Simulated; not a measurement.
# EuZn$_{2}$P$_{2}$: single-point calculation (part 1 of 3)

The run: single-point calculation of EuZn$_{2}$P$_{2}$ (P-3m1, 20 atoms in the cell). Method and program: DFT PBE, scalar-relativistic, plane waves, PAW, spin-polarised.

The structure derives from a Materials Project entry. It belongs to a series of runs on one base structure; here: all 4 sites taken by Eu. Figures and captions count atoms from 1; the log counts them from 0 in places.

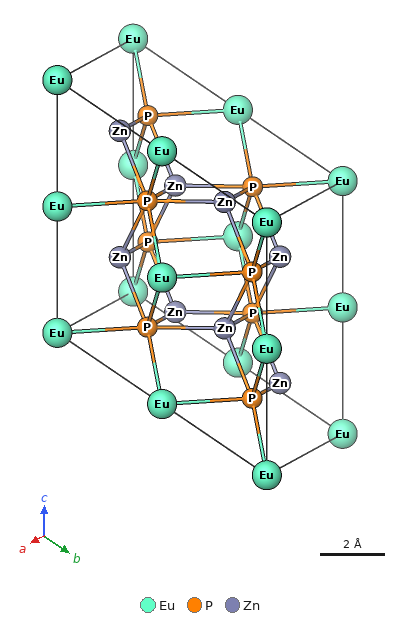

The structure (ball-and-stick view of the cell of the calculation, seen slightly off an axis).

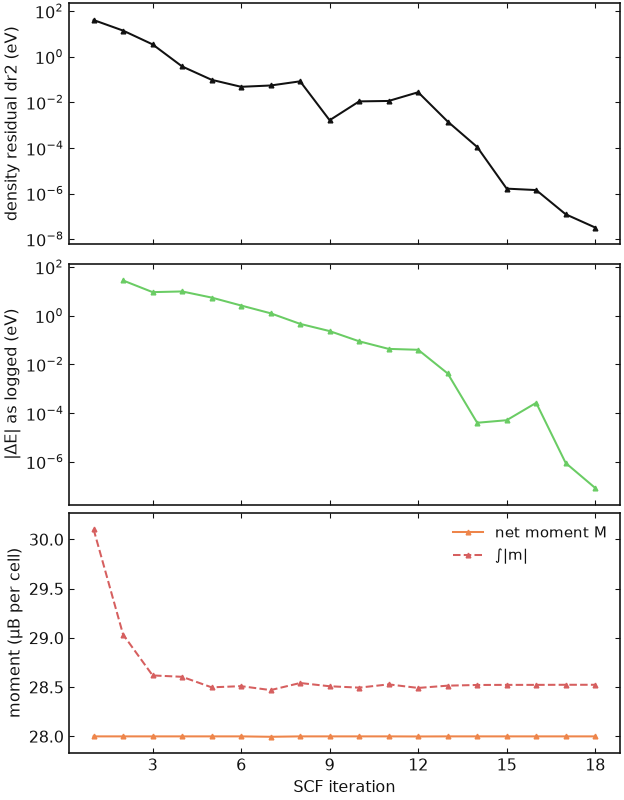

Convergence of the self-consistent field: density residual dr2, size of the energy change and magnetic moment against the SCF iteration. The residual falls unevenly and jumps up by a factor of two or more 2 times on the way down. The net moment stays at 28.0 μB per cell.

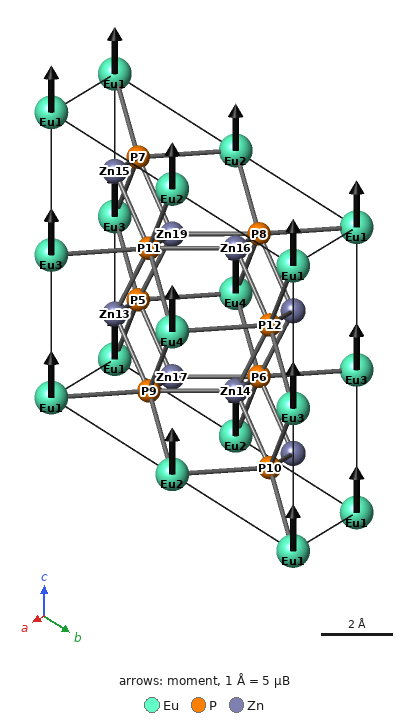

Magnetic moments of the sites as black arrows (ball-and-stick view of the cell of the calculation, seen slightly off an axis; atoms are numbered from 1 in the order of the input); small moments hardly show. The run is collinear, so the axis drawn is arbitrary. Site moments: all 4 Eu atoms (6.72 μB). They are counted near the atoms and needn't add up to the moment of the cell.

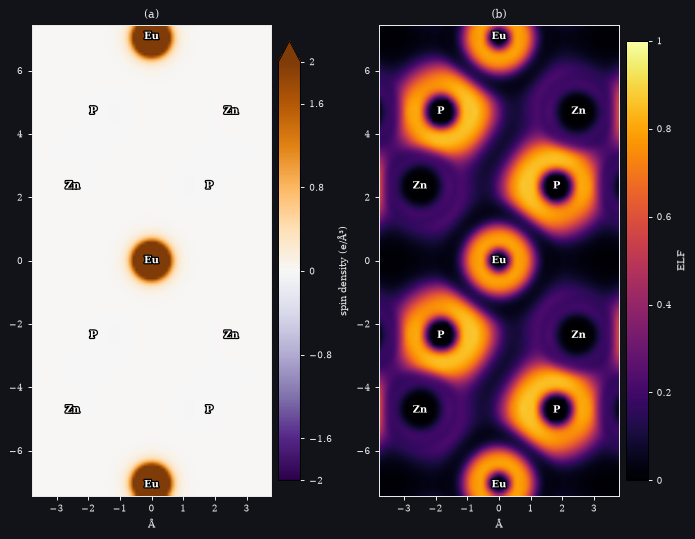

(a) spin density; (b) electron localisation function on the (011) plane of the calculation cell. The section cuts through Eu, P and Zn sites. Zn–P (2.45 Å): the ELF is about 0.55 at the midpoint; no shared pair; the contact is polar. Eu–P (2.99 Å): the ELF peaks at about 0.85 in the valence shell of P, 0.9 Å from its nucleus, and drops to about 0.15 between the two atoms (a polar contact without a shared pair, in a metal). The strong features right at Eu lie inside the PAW spheres (semicore, d or f shells) and say nothing about bonding. The cell of the calculation (20 atoms) carries 28.0 μB net. The plotted fields are those of the smooth pseudo-waves, so they aren't physical inside the PAW spheres.

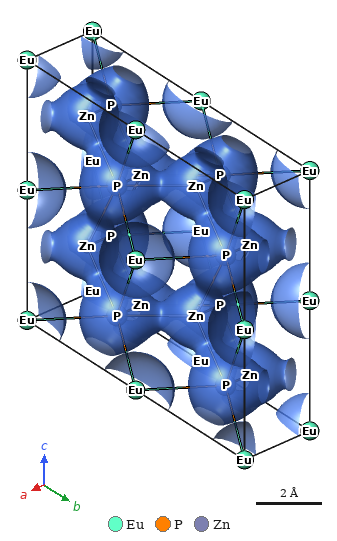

Isosurface of the valence electron density at 0.3 e/Å³ (blue), seen slightly off an axis. Sticks mark near contacts. The outline is the calculation cell. At this value the density is joined into sheets; it holds about 80 % of the electrons treated as valence (semicore included). It is pinched off along the Eu–P (2.99 Å) contacts. On the grid the lowest density along these lines, outside the cores, is 0.4 e/Å³ (Zn–P, 2.45 Å), 0.2 e/Å³ (Eu–P, 2.99 Å) and 0.35 e/Å³ (Zn–P, 2.53 Å).

The input that produced these results follows, with the program's output.

Input:
```yaml
crystal:
  lattice:
    - [0.0, 0.0, -6.8636931448]
    - [-4.0858480871, 7.0768964904, 0.0]
    - [8.1716961842, -5.8e-09, 0.0]
  atoms:
    - { symbol: Eu, position: [0.0, 0.0, 0.0], spin: 7.4 }
    - { symbol: Eu, position: [0.0, 0.5, 0.0], spin: 7.4 }
    - { symbol: Eu, position: [0.0, 0.0, 0.5], spin: 7.4 }
    - { symbol: Eu, position: [0.0, 0.5, 0.5], spin: 7.4 }
    - { symbol: P, position: [0.2666081998, 0.1666666667, 0.3333333333] }
    - { symbol: P, position: [0.2666081998, 0.6666666667, 0.3333333333] }
    - { symbol: P, position: [0.2666081998, 0.1666666667, 0.8333333333] }
    - { symbol: P, position: [0.2666081998, 0.6666666667, 0.8333333333] }
    - { symbol: P, position: [0.7333918002, 0.3333333333, 0.1666666667] }
    - { symbol: P, position: [0.7333918002, 0.8333333333, 0.1666666667] }
    - { symbol: P, position: [0.7333918002, 0.3333333333, 0.6666666667] }
    - { symbol: P, position: [0.7333918002, 0.8333333333, 0.6666666667] }
    - { symbol: Zn, position: [0.635075515, 0.1666666667, 0.3333333333] }
    - { symbol: Zn, position: [0.635075515, 0.6666666667, 0.3333333333] }
    - { symbol: Zn, position: [0.635075515, 0.1666666667, 0.8333333333] }
    - { symbol: Zn, position: [0.635075515, 0.6666666667, 0.8333333333] }
    - { symbol: Zn, position: [0.364924485, 0.3333333333, 0.1666666667] }
    - { symbol: Zn, position: [0.364924485, 0.8333333333, 0.1666666667] }
    - { symbol: Zn, position: [0.364924485, 0.3333333333, 0.6666666667] }
    - { symbol: Zn, position: [0.364924485, 0.8333333333, 0.6666666667] }
basis:
  ecutwfc: 420
kpoints:
  mp_grid: { grid: [4, 3, 3] }
hamiltonian:
  xc: pbe
scf:
  occupations: { method: gaussian, width: 0.05 }
  lower_state_search: "off"
output:
  forces: true
  stress: true
  eigenvalues: true
  populations: true
  hubbard: { sites: [{ species: Eu, l: f }] }
  write_density: true
  write_potential: true
  elf: true
  volumetric_format: npy
magnetization:
  spin_polarized: true
```

Launch command:
```bash
dft run input.yaml --threads 8 --pin off --max-ram 14336MiB --backend cpu --events-out ev --progress --plain --runs-dir out
```

Output:
```
Eu: projections on atomic orbitals take those of the free atom [Kr 4d10] 4f7 5s2 5p6 5d0 6s2, of charge +0.00 (hamiltonian.pseudopotentials.projection_atoms); the dataset's partial waves leave at most 1.0e-3 of an orbital's norm unspanned inside its sphere
Engine: dft, aarch64-unknown-linux-gnu
Pseudopotentials: kind: paw
Pseudopotential: Eu, paw, valence charge 17, recommended cutoff 420 eV (normal), Eu.paw
Pseudopotential: P, paw, valence charge 5, recommended cutoff 420 eV (normal), P.paw
Pseudopotential: Zn, paw, valence charge 12, recommended cutoff 420 eV (normal), Zn.paw
Functional definition: PBE
  parameter kappa = 0.804
  parameter beta = 0.06672455060314922
  exchange = pbe_x(kappa = kappa, mu = beta*pi^2/3)
  correlation = pbe_c(beta = beta)
Crystal: 20 atoms, lattice volume = 396.929 Å³
Basis set: ecut = 420 eV, 7757 PW (Γ), exchange–correlation on 96×120×120 points (8 copies of the dense FFT grid, shifted against one another)
Bands: 141, of which v1, the nominal top of the filled ones, is band 102 counted from 1 (101 counted from 0)
Symmetry: 48 space group operations
Space group: P-3m1 (ITA 164), of the structure as read, at distance tolerance 7.3e-5 Å
Magnetic group: BNS 164.85 (UNI 1315), of the structure as read, at distance tolerance 7.3e-5 Å
k-points: 10 of 36
Non-local potential: Eu, projectors of the file, l = 0: 3, l = 1: 2, l = 2: 2, l = 3: 3
Non-local potential: P, projectors of the file, l = 0: 2, l = 1: 2, l = 2: 2
Non-local potential: Zn, projectors of the file, l = 0: 2, l = 1: 2, l = 2: 3, l = 3: 1
PAW form: soft (Blöchl's): semilocal exchange-correlation on the pseudo side does not see the compensation charge
PAW one-centre angular grid: Eu, 590 points (default); XC on 64 Gauss nodes
PAW one-centre angular grid: P, 110 points (default); XC on 64 Gauss nodes
PAW one-centre angular grid: Zn, 590 points (default); XC on 64 Gauss nodes
Initial density: superposition of atomic densities (chi_scale 0.1, normalization cell)
Starting moments: Σ|m| = 29.6 μB on 4 of 20 sites
Initial wavefunctions: pseudopotential atomic-orbital guess
Functional: x = pbe(κ = 0.804, μ = 0.2195149727645171), c = pbe(β = 0.06672455060314922)
```

The PBE single point behind this (20 atoms in its input) needed 31 s on 8 threads of Arm Neoverse V1, with a peak memory of 2.9 GiB. The host was shared with other jobs. The program was a development build.
